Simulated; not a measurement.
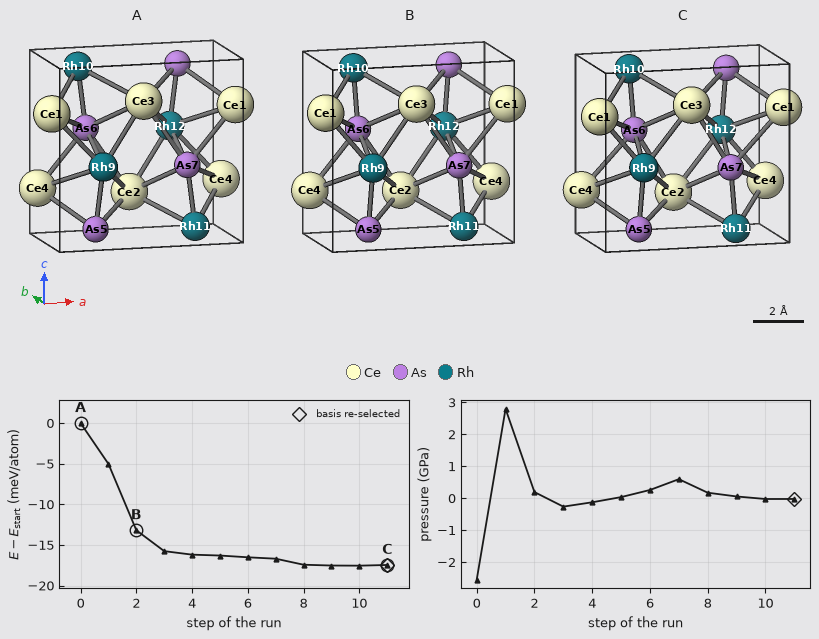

Frames of a relaxation of a crystal of CeAsRh (set up in Pnma), marked on the history of the run. The picture is a ball-and-stick view of the cell of the calculation, seen slightly off an axis.

The start goes back to a measured structure.

Method: DFT, PAW plane waves, PBE.

The input:
```yaml
crystal:
  lattice:
    - [7.638019, 0.0, 0.0]
    - [0.0, 4.366943, 0.0]
    - [0.0, 0.0, 7.465899]
  atoms:
    - { symbol: Ce, position: [0.9982, 0.25, 0.7278] }
    - { symbol: Ce, position: [0.5018, 0.75, 0.2278] }
    - { symbol: Ce, position: [0.4982, 0.25, 0.7722] }
    - { symbol: Ce, position: [0.0018, 0.75, 0.2722] }
    - { symbol: As, position: [0.2361, 0.25, 0.0875] }
    - { symbol: As, position: [0.2639, 0.75, 0.5875] }
    - { symbol: As, position: [0.7361, 0.25, 0.4125] }
    - { symbol: As, position: [0.7639, 0.75, 0.9125] }
    - { symbol: Rh, position: [0.2788, 0.25, 0.4242] }
    - { symbol: Rh, position: [0.2212, 0.75, 0.9242] }
    - { symbol: Rh, position: [0.7788, 0.25, 0.0758] }
    - { symbol: Rh, position: [0.7212, 0.75, 0.5758] }
kpoints:
  mp_grid: { grid: [3, 6, 3], shift: [0, 0, 0] }
magnetization:
  spin_polarized: false
scf:
  occupations: { method: fermi_dirac }
  lower_state_search: "off"
hamiltonian:
  pseudopotentials: { kind: paw }
  xc: pbe
basis:
  ecutwfc: 420
  fft_grid_basis: typed
relax:
  max_steps: 80
  cell: { p_target: 0.0 }
  f_tol: 0.03
output:
  forces: true
  stress: true
  eigenvalues: true
  bader: true
  populations: true
  elf: true
  write_potential: true
  volumetric_format: npy
  dos:
    e_range: [-12, 8]
    de: 0.05
    projected: { site_lists: { As: [As], Ce: [Ce], Rh: [Rh] } }
checkpoint:
  read: saved_state
```

Run as
```bash
dft run input.yaml --threads 2 --pin off --max-ram 2560MiB --backend cpu --events-out ev --progress --plain --runs-dir out
```

> Describe the path.

After 10 accepted moves (11 points after the start) the energy has fallen by 17.5 meV per atom. Largest force component: 0.26 eV/Å at the start, 0.0029 eV/Å at the end. The pressure goes from −2.55 to −0.02 GPa. The SCF was repeated once at an unchanged geometry on a basis and grid sized afresh for the cell, which shifted the energy by 0.1 meV per atom at most. The largest moves relative to the cell, 0.24 Å, are those of Rh9, Rh10, Rh11 and Rh12. Rh12 goes along [3 0 −1]. By element the largest moves are Rh 0.24 Å, As 0.11 Å, Ce 0.08 Å. The volume changes by −1.7 %, with a 7.638 → 7.649 Å (+0.1 %), b 4.367 → 4.400 Å (+0.8 %), c 7.466 → 7.275 Å (−2.6 %). Some distances before and after: Ce1–Rh9 3.119 → 2.842 Å, Ce1–As5 3.242 → 3.082 Å, Ce1–As7 3.090 → 3.205 Å, Ce1–Rh10 3.133 → 3.232 Å. The space group stays Pnma (No. 62). The run took of the order of 11 core-minutes on a shared host. Energy changes below include the shifts from bases selected anew. From step 0 to 2: Rh atoms move most (0.12 Å), volume −2.3 %, energy −13.2 meV per atom. From step 2 to 11: Rh atoms move most (0.13 Å), volume +0.6 %, energy −4.3 meV per atom.

Limits of the set-up: 4f states are treated without a Hubbard U.
